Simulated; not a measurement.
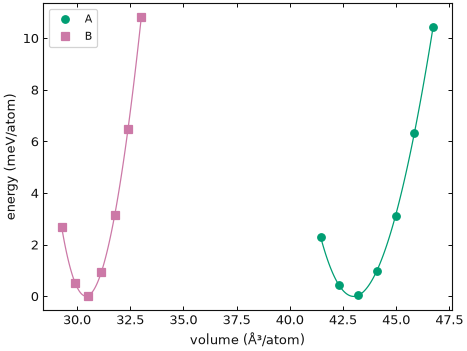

The figure compares two calculations of the energy against volume, each curve from its own zero. The first is for KCl, space group Fm-3m (No. 225).

The cell holds 2 atoms.

Computed with an electronic-structure code: plane-wave DFT, no spin polarisation; energies at scaled volumes of the given cell, shape and fractions fixed, counted from the fit's minimum, third-order Birch-Murnaghan fit. Level: PBEsol.

- k mesh: 7×7×7
- occupations: Fermi–Dirac
- smearing width: 0.05 eV
- potentials: built-in PAW
- wave cutoff: 420 eV
- density cutoff: 1680 eV

In the second, Cl is replaced by I on all its sites, which gives KI in the same structure.

Which of A and B is the second calculation, and what did the change do?

A. The equilibrium volume rises from 30.43 to 43.01 Å³/atom (+41 %) and the bulk modulus falls from 18.4 to 12.2 GPa (−34 %).

V0 and the bulk modulus come from third-order Birch–Murnaghan fits.

Timing: of two timed runs behind this (PBEsol equation of state; inputs of 2 atoms), the shorter took 4.7 s of wall time and the longer 8.3 s, on 2 threads of Intel Xeon Platinum 8375C (Ice Lake). The hosts were shared, so the times are rough. The program was a development build.
